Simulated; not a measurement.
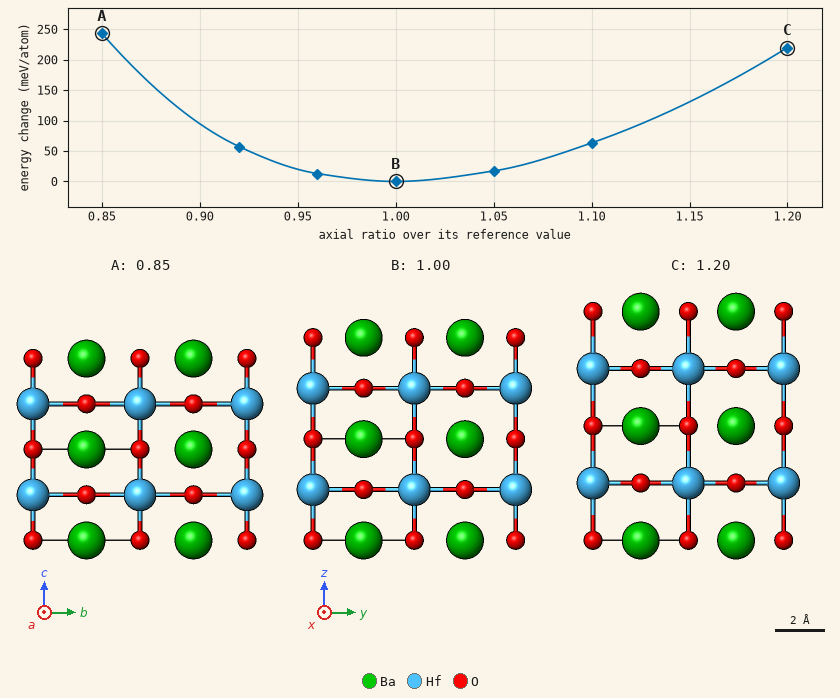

A scan of crystalline BaHfO3 (P4mm): the ratio of the cell's length along z to its lengths across, counted as 1 for the reference, is changed at fixed volume (a c/a path), with the atoms kept at their fractional coordinates. x, y and z are the Cartesian axes of the input. The lettered frames are marked on the plot. A ball-and-stick model of the cell of the calculation, repeated 2 × 2 × 2 with one cell outlined, seen along the a axis.

Theory: DFT PBEsol, scalar-relativistic, plane waves, PAW. (plane-wave cutoff 420 eV; k-point mesh 6 × 6 × 6; occupations gaussian; smearing width 0.05 eV; no spin polarisation). Energies (free energies at the smearing named) are counted from the cell as listed in its source, which wasn't relaxed.

Describe the profile.

Of the computed points the lowest is at the relative ratio 1.00, 0.0 meV/atom. The end points stand at 243.3 meV/atom (0.85) and 220.1 meV/atom (1.20). The unrelaxed reference is under a pressure of −1.5 GPa. The distortion keeps the space group P4mm. At the relative ratio 1.20 the cell of the drawing goes a 4.170 → 3.924 Å, b 4.170 → 3.924 Å, c 4.170 → 4.709 Å.

Timing: 7 of the runs behind this (PBEsol single point; inputs of 5 atoms) took 8.6 to 12 s of wall time each (median 9.1 s), on one thread of Intel Xeon Platinum 8375C (Ice Lake). Launch command: `dft run input.yaml --threads 1 --pin off --max-ram 1228MiB --backend cpu --events-out ev --progress --plain --runs-dir out`. The hosts were shared, so the times are rough. The program was a development build.
